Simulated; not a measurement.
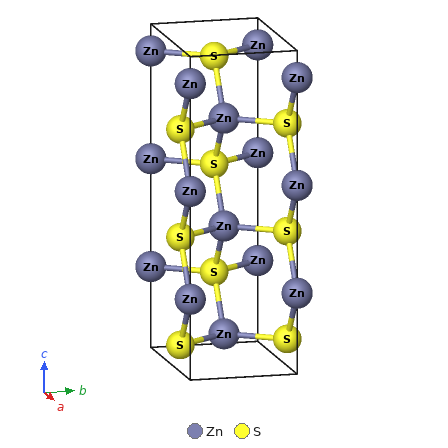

System: ZnS, space group F-43m (No. 216). The picture shows the cell.

The given structure:
```
CELL_PARAMETERS angstrom
5.38903 0.00000 0.00000
0.00000 2.69451 -2.69451
0.00000 8.08354 8.08354
ATOMIC_POSITIONS crystal
Zn 0.00000 0.00000 0.24998
Zn 0.50000 0.50000 0.41665
Zn 0.00000 0.00000 0.58332
Zn 0.50000 0.50000 0.74998
Zn 0.00000 0.00000 0.91665
Zn 0.50000 0.50000 0.08332
S 0.75000 0.00000 0.41665
S 0.25000 0.50000 0.58332
S 0.75000 0.00000 0.74998
S 0.25000 0.50000 0.91665
S 0.75000 0.00000 0.08332
S 0.25000 0.50000 0.24998
```

Calculation: rigid opening of a crystal across a plane by lengthening cell vector c along the normal, one cut a cell, unrelaxed, by plane-wave density functional theory with PAW datasets, free energies less that of the undisturbed cell; scalar-relativistic. Level: r2SCAN, no spin polarisation.

wave cutoff 500 eV; k mesh 4×6×2; occupations Gaussian; smearing width 0.05 eV; k shift (0, 0, 0) (mesh steps); start relaxed; height of the cut 0 (fraction of cell vector c).

Predict the separation energy and traction against opening. The opening takes the values −0.30, −0.15, 0.00, 0.25, 0.50, 0.75, 1.00, 1.50, 2.00, 3.00, 4.50, 6.00 Å.

The energy levels off at about 1880 mJ/m², the work of separating the two rigid halves, or 939 mJ/m² for each new face on average. The energy rises on both sides of the starting structure, which is therefore the lowest of these points. The separation energy is 422.0 mJ/m² at opening −0.30 Å and 1877.7 mJ/m² at 6.00 Å; the lowest computed point is at opening 0.00 Å (0.0 mJ/m²). The traction goes from −32.83 GPa at opening −0.30 Å to 0.01 GPa at 6.00 Å, not monotonically, with a high of 13.55 GPa at 0.50 Å.

```json
{"opening (Å)": "-0.30", "separation energy (mJ/m²)": "422.0", "traction (GPa)": "-32.83"}
{"opening (Å)": "-0.15", "separation energy (mJ/m²)": "89.2", "traction (GPa)": "-12.89"}
{"opening (Å)": "0.00", "separation energy (mJ/m²)": "0.0", "traction (GPa)": "-0.02"}
{"opening (Å)": "0.25", "separation energy (mJ/m²)": "156.3", "traction (GPa)": "10.73"}
{"opening (Å)": "0.50", "separation energy (mJ/m²)": "471.2", "traction (GPa)": "13.55"}
{"opening (Å)": "0.75", "separation energy (mJ/m²)": "802.8", "traction (GPa)": "12.59"}
{"opening (Å)": "1.00", "separation energy (mJ/m²)": "1089.6", "traction (GPa)": "10.25"}
{"opening (Å)": "1.50", "separation energy (mJ/m²)": "1480.7", "traction (GPa)": "5.63"}
{"opening (Å)": "2.00", "separation energy (mJ/m²)": "1684.2", "traction (GPa)": "2.80"}
{"opening (Å)": "3.00", "separation energy (mJ/m²)": "1832.3", "traction (GPa)": "0.66"}
{"opening (Å)": "4.50", "separation energy (mJ/m²)": "1872.8", "traction (GPa)": "0.08"}
{"opening (Å)": "6.00", "separation energy (mJ/m²)": "1877.7", "traction (GPa)": "0.01"}
```

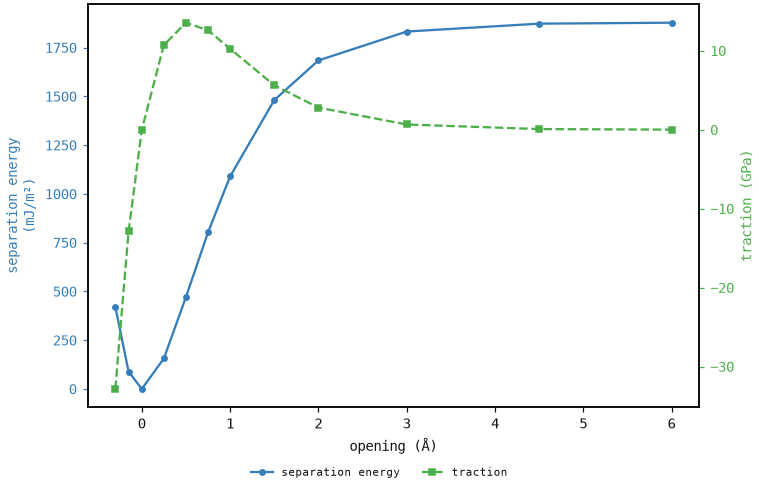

Run times: 12 of the runs behind this (r2SCAN single point; inputs of 12 atoms) needed 32 to 49 s of wall time each (median 36 s), on 2 threads of Intel Xeon Platinum 8259CL (Skylake/Cascade Lake). Launch command: `dft run input.yaml --threads 2 --pin off --max-ram 5120MiB --backend cpu --events-out ev --progress --plain --runs-dir out`. The hosts were shared with other jobs. The program was a development build.
